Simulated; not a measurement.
# Single-point calculation of HfO2

System: HfO2 (Cm, 3 atoms in the cell).
Method: DFT r2SCAN, scalar-relativistic, plane waves, PAW, no spin polarisation.

The structure derives from an entry of the Crystallography Open Database. It belongs to a series of runs on one base structure; here: atom 1 (Hf) moved by (-0.600, -0.300) A along x and y. Figures and captions count atoms from 1; the log counts them from 0 in places.

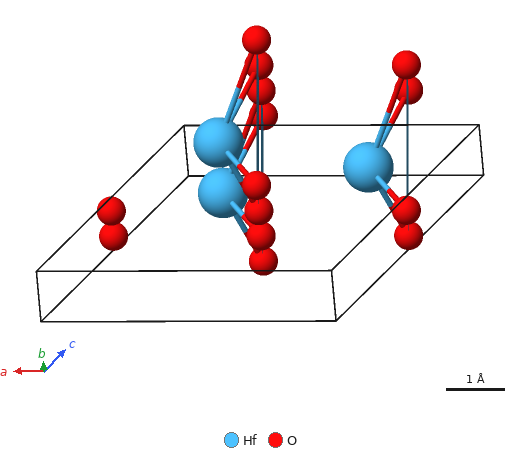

Figure 1. The structure (polyhedral view of the cell 2 times as large as that of the calculation, set on its symmetry axes, seen at an oblique angle; polyhedra are completed across the faces of the cell). An atom can appear more than once, as a periodic image.

The input
```yaml
crystal:
  lattice:
    - [0.0, 2.5575, 2.5575]
    - [2.5575, 0.0, 2.5575]
    - [2.5575, 2.5575, 0.0]
  atoms:
    - { symbol: Hf, position: [0.0586510264, -0.0586510264, -0.1759530792] }
    - { symbol: O, position: [0.25, 0.25, 0.25] }
    - { symbol: O, position: [0.75, 0.75, 0.75] }
basis:
  ecutwfc: 500
kpoints:
  mp_grid: { grid: [8, 8, 8] }
hamiltonian:
  xc: r2scan
scf:
  occupations: { method: gaussian, width: 0.05 }
output:
  forces: true
  stress: true
  eigenvalues: true
  write_density: true
  write_potential: true
  elf: true
  volumetric_format: npy
```

Command:
```bash
dft run input.yaml --threads 1 --pin off --max-ram 2560MiB --backend cpu --events-out ev --progress --plain --runs-dir out
```

What the program printed
```
Engine: dft, x86_64-unknown-linux-gnu
Pseudopotentials: kind: paw
Pseudopotential: Hf, paw, valence charge 26, recommended cutoff 500 eV (meta_gga), Hf.paw
Pseudopotential: O, paw, valence charge 6, recommended cutoff 500 eV (meta_gga), O.paw
Functional definition: r2SCAN
  parameter k0 = 0.174
  parameter k1 = 0.065
  parameter a1 = 4.9479
  exchange = r2scan_x(k0 = k0, k1 = k1, a1 = a1)
  correlation = r2scan_c
Crystal: 3 atoms, lattice volume = 33.456 Å³
Basis set: ecut = 500 eV, 869 PW (Γ), exchange–correlation on 108×108×108 points (64 copies of the dense FFT grid, shifted against one another)
Bands: 23, of which v1, the nominal top of the filled ones, is band 19 counted from 1 (18 counted from 0)
Symmetry: 2 space group operations
Space group: Cm (ITA 8), of the structure as read, at distance tolerance 3.2e-5 Å
k-points: 150 of 512 (time reversal used)
Non-local potential: Hf, projectors of the file, l = 0: 3, l = 1: 2, l = 2: 2, l = 3: 3
Non-local potential: O, projectors of the file, l = 0: 2, l = 1: 2, l = 2: 1
PAW form: soft (Blöchl's): semilocal exchange-correlation on the pseudo side does not see the compensation charge
PAW frozen core: Hf, regenerated for the run's functional (the file was generated under x = pbe(κ = 0.804, μ = 0.2195149727645171), c = pbe(β = 0.06672455060314922))
PAW frozen core: O, regenerated for the run's functional (the file was generated under x = pbe(κ = 0.804, μ = 0.2195149727645171), c = pbe(β = 0.06672455060314922))
PAW one-centre angular grid: Hf, 974 points (default); XC on 160 Gauss nodes
PAW one-centre angular grid: O, 302 points (default); XC on 160 Gauss nodes
Initial density: superposition of atomic densities (neutral atoms: chi_scale 0, normalization atom), corrected by the library's trained network
Initial wavefunctions: pseudopotential atomic-orbital guess
Functional: x = r2scan, c = r2scan; τ floored in thin density (d = 2e-4 eV/Å³)
SCF iter   1: F=—  HF=-16873.654548 eV  |F-HF|=—  |Δ(HF+E_count)|=         —  Δρ=1.03e-2  dr2=2.85e-2  dr2_τ=2.98e-1  ethr=1.77e-3  ⟨swp⟩=5.7  Hψ=13718  notcnv=0
preconditioner: auto → none  [insulator: Δε(μ)=3.831 eV  Ē_g=19.230 eV  σ=0.050 eV  W_gap=1.00  n_scr=14 (ndim 8)  ℏωp=38.5 eV  f_vac=0.060  D(μ)=0.00/eV (n_scr^D=0)  ε∞_Penn≈5.0]
SCF iter   2: F=—  HF=-16873.744871 eV  |F-HF|=—  |Δ(HF+E_count)|=   9.03e-2  Δρ=5.19e-3  dr2=3.07e-3  dr2_τ=1.47e-3  ethr=7.49e-5  ⟨swp⟩=2.1  Hψ=8113  notcnv=0
SCF iter   3: F=—  HF=-16873.747692 eV  |F-HF|=—  |Δ(HF+E_count)|=   2.82e-3  Δρ=2.84e-3  dr2=9.06e-4  dr2_τ=1.87e-4  ethr=8.07e-6  ⟨swp⟩=2.0  Hψ=6670  notcnv=0
SCF iter   4: F=—  HF=-16873.747479 eV  |F-HF|=—  |Δ(HF+E_count)|=   2.12e-4  Δρ=1.06e-3  dr2=3.67e-4  dr2_τ=5.99e-5  ethr=2.38e-6  ⟨swp⟩=2.0  Hψ=6454  notcnv=0
SCF iter   5: F=—  HF=-16873.747423 eV  |F-HF|=—  |Δ(HF+E_count)|=   5.66e-5  Δρ=1.63e-4  dr2=4.25e-6  dr2_τ=2.19e-6  ethr=9.65e-7  ⟨swp⟩=2.0  Hψ=5700  notcnv=0
SCF iter   6: F=—  HF=-16873.747424 eV  |F-HF|=—  |Δ(HF+E_count)|=   9.03e-7  Δρ=6.23e-5  dr2=3.22e-7  dr2_τ=1.25e-7  ethr=1.12e-8  ⟨swp⟩=2.0  Hψ=6300  notcnv=0
SCF iter   7: F=-16873.747424 eV  HF=-16873.747424 eV  |F-HF|=3.57e-8  |Δ(HF+E_count)|=   8.68e-7  Δρ=1.72e-5  dr2=7.88e-8  dr2_τ=2.63e-8  ethr=2.63e-10  ⟨swp⟩=9.1  Hψ=29281  notcnv=0
SCF 1 converged in 7 iterations: F = -16873.747424 eV  dr2 = 7.88e-8
  Residual-converged pass: ⟨swp⟩=1.0  Hψ=4050  notcnv=0  max |occ|·‖R‖ = 7.0e-9 eV (tolerance 1.0e-8 eV)  dr2=7.88e-8  dr2_τ=2.63e-8  dr2_onsite=8.93e-9  max |Δocc| = 0.0e0
  greatest PAW one-centre occupation: 0.999 electrons in one spin orbital (limit 2), on the Hf atom at site 0 (counted from 0), in its partial waves of l = 3
SCF converged after 7 iterations
Free energy (F): -16873.747424 eV
Harris-Foulkes:  -16873.747424 eV  (|F-HF|=3.57e-8)
Internal energy: -16873.747424 eV  (E = F + TS)
E sigma→0 (E₀):  -16873.747424 eV
Fermi energy:    16.770277 eV
--- Per-component energies (eV) ---
  E_band       = 12.302208
  E_kinetic    = 789.901724
  E_local      = -6078.326975  (includes V_loc(G=0)·N_el)
  E_nonlocal   = -1148.951458
  E_hartree    = 2795.482661
  E_xc         = -434.004828
  E_vxc        = -510.015948  (∫ρ·V_xc dr)
  E_paw        = -7276.442121  (= ΣΔE_a)
  E_vpaw       = 1340.570205  (= ΣTr[D̂ρ^β])
  E_aug_tail   = 0.002109  (compensation charges beyond the density's cutoff)
  E_vtau       = 28.149970  (kinetic-family band-sum trace: ∫τ·v_τ [+ j·A + Jᵃ·Aᵃ] dr)
  E_ewald      = -5521.666176
  E_core_change = 0.257640  (= ΣΔE_core)
  E_smearing   = -0.000000  (= −TS)
  E_closure    = 0.000000  (closes the sum)
  Σ components = -16873.747424   (vs F -16873.747424, Δ=0.00e0)
--- Forces (eV/Å), atoms counted from 1 ---
  atom   1  Hf     8.17091918     6.95594779     0.00000000
  atom   2  O     -4.08529218    -3.47770387     5.05162677
  atom   3  O     -4.08529218    -3.47770387    -5.05162677
  max |Σ_I F_I| component: 5.40e-4 eV/Å
--- Stress (GPa, compression-positive) ---
       25.547914      24.696391       0.000000
       24.696388      45.250881       0.000000
        0.000000       0.000000      63.446002
  P = ⅓ Tr σ = 44.7483 GPa (447.483 kbar)
--- Band table (eV; the first three rows and the last of 150) ---
  k-point 0: bands = ["-46.8367", "-15.3727", "-15.3435", "-14.8646", "-4.5201", "-2.7238", "4.8914", "4.9070", "4.9090", "4.9333", "4.9491", "4.9891", "5.0640", "9.7390", "10.5829", "11.1759", "12.3416", "13.0062", "13.5955", "19.9855", "20.9433", "23.3766", "24.0648"]
  k-point 1: bands = ["-46.8345", "-15.4487", "-15.3596", "-14.8750", "-4.3175", "-2.7157", "4.8854", "4.9043", "4.9124", "4.9304", "4.9406", "4.9865", "5.0609", "9.7675", "10.4856", "11.5544", "12.3301", "12.6804", "13.5351", "20.1707", "21.2675", "23.0337", "24.0059"]
  k-point 2: bands = ["-46.8294", "-15.6424", "-15.3799", "-14.8992", "-3.8983", "-2.6097", "4.8590", "4.8978", "4.9160", "4.9261", "4.9365", "4.9853", "5.0421", "9.8864", "10.5199", "11.7452", "12.2586", "12.5847", "13.2334", "20.2768", "21.3786", "22.5912", "24.3119"]
  k-point 149: bands = ["-46.8156", "-15.9696", "-15.6349", "-15.0201", "-2.2555", "-2.1388", "4.8137", "4.8399", "4.8713", "4.8885", "4.9387", "4.9929", "5.0188", "8.5985", "10.7639", "11.0972", "11.1330", "14.3075", "14.9157", "19.0543", "20.9703", "21.0868", "23.2849"]
```

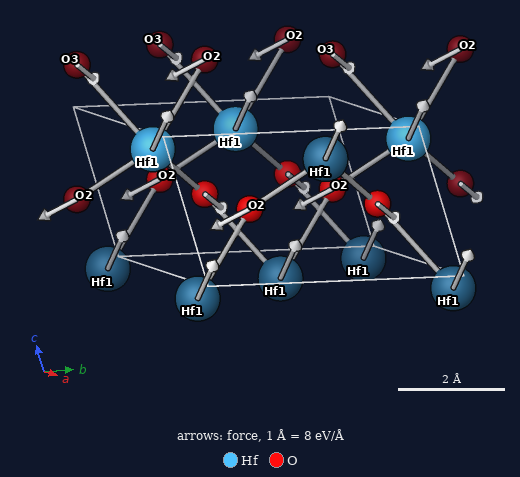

Figure 2. Forces on the atoms as white arrows (ball-and-stick view of the cell 2 times as large as that of the calculation, set on its symmetry axes, seen slightly off an axis; neighbours outside the cell are drawn fainter; atoms are numbered from 1 in the order of the input). The largest act on Hf1 (10.73 eV/Å); O2, O3 (7.37 eV/Å). The geometry is not a stationary point of this energy.

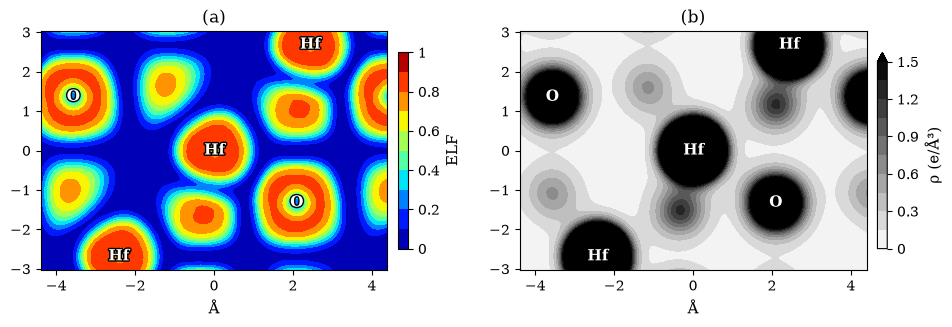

Figure 3. (a) electron localisation function; (b) valence electron density on the (111) plane of the conventional cell. Away from the nuclei the density in this plane falls to 0.03 e/Å³ at its lowest. The strong features right at Hf lie inside the PAW spheres (semicore, d or f shells) and say nothing about bonding. The plotted fields are those of the smooth pseudo-waves, so they aren't physical inside the PAW spheres.

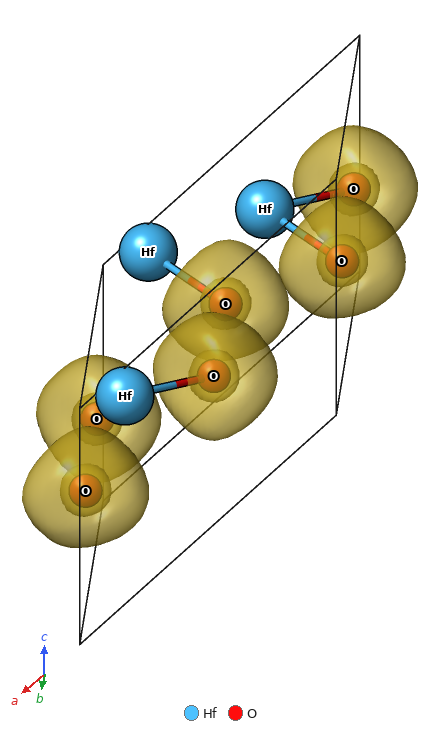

Figure 4. Isosurface of the electron localisation function at 0.7 (yellow), seen at an oblique angle. Only the valence region is drawn (cores and ρ < 0.01 e/Å³ removed). Sticks mark near contacts. The outline is the cell set on symmetry axes. Along the contacts the grid gives the following. Hf–O (1.75 Å): the ELF peaks at about 0.80 in the valence shell of O, 0.5 Å from its nucleus, and drops to about 0.30 between the two atoms.

Results in brief

```tsv
quantity	value
outcome	converged
space group (tolerance 0.01 Å)	Cm (8)
electrons treated	38
free energy	−16873.7474 eV
Fermi energy	16.770 eV
gap on the k-point mesh	3.71 eV
pressure	44.75 GPa
largest force (length of the vector)	10.731 eV/Å
hardware	1 thread of Intel Xeon (Granite Rapids), 176 GiB of memory available, shared host
wall time	15 s
peak memory	0.57 GiB
```

Spin–orbit coupling is left out, which matters for Hf.
